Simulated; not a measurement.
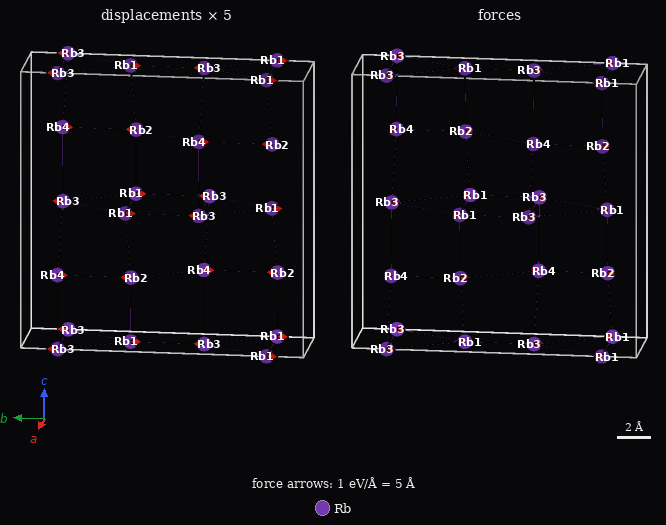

Left: a symmetric starting cell of Rb, with red arrows for the displacements applied to it (without the part that the change of the cell carries along). Right: the displaced structure with the computed forces. Besides, the cell is strained by +0.6 % along b, +0.4 % along a, −1.0 % along c (volume +0.1 %). The picture is a ball-and-stick view of the conventional cell (4 times the calculation's cell), seen from a free direction. Lengths and directions refer to the drawn axes.

The calculation used DFT LDA, scalar-relativistic, plane waves, PAW. (plane-wave cutoff 420 eV; k-point mesh 10 × 10 × 10; occupations gaussian; smearing width 0.1 eV; no spin polarisation)

### Describe the distortion and the response.

Atoms are displaced by 0.15 Å relative to the cell: Rb3 0.15 Å along +b. No relaxation follows. The starting cell wasn't computed here and needn't be at equilibrium, so the pressure needn't be due to the change alone. The pressure is −0.4 GPa (not all of it need come from the change, since the unchanged cell can be under pressure at this level too). The largest forces, 0.11 eV/Å, act on Rb1, Rb2, Rb3 and Rb4; on Rb3 it points along −b. The forces point straight back along the displacements (cosine −1.00). Among the bonded contacts that change: Rb–Rb 4.905 → 4.924 to 5.200 Å, Rb–Rb 4.602 → 4.331 to 4.560 Å. The space group stays Fddd (No. 70).

Run time: the LDA single point behind this (4 atoms in its input) took 49 s of wall time on one thread (processor not recorded). The program was a development build.
